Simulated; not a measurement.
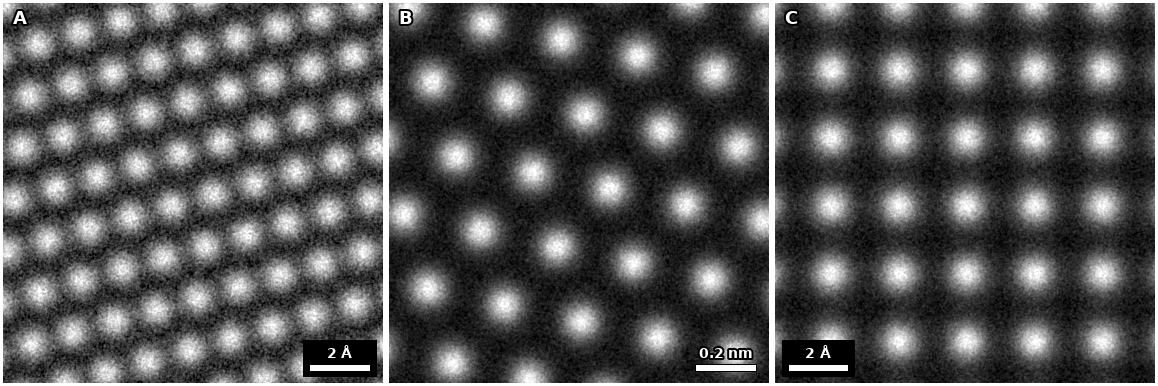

Three views of Ti (Im-3m, No. 229) along different zone axes. Simulated as the projected potential of neutral atoms (B = 0.8 Å²) blurred by a 0.65 Å probe, the thin-sample limit of integrated differential phase contrast. The display is stretched by a gamma of 0.8; percentages refer to the linear signal. Shot noise was added. Structure used: the input geometry of an electronic-structure calculation (not necessarily at equilibrium).

```yaml
crystal:
  lattice:
    - [3.28200, 0.00000, 0.00000]
    - [0.00000, 3.28200, 0.00000]
    - [0.00000, 0.00000, 3.28200]
  atoms:
    - { symbol: Ti, position: [0.00000, 0.00000, 0.00000] }
    - { symbol: Ti, position: [0.50000, 0.50000, 0.50000] }
```

Match the panels to the zone axes [001], [111] and [210].

A is [210]: projected cell 1.47 × 1.80 Å, 114°, plane group c2mm. B is [111]: projected cell 2.68 × 2.68 Å, 120°, plane group p6mm. C is [001]: projected cell 2.32 × 2.32 Å, 90°, plane group p4mm.

Time and hardware: the run behind this took 0.51 s of wall time on 2 threads of Arm Neoverse V2, with a peak memory of 0.26 GiB. The host was shared with other jobs. The program was a development build.
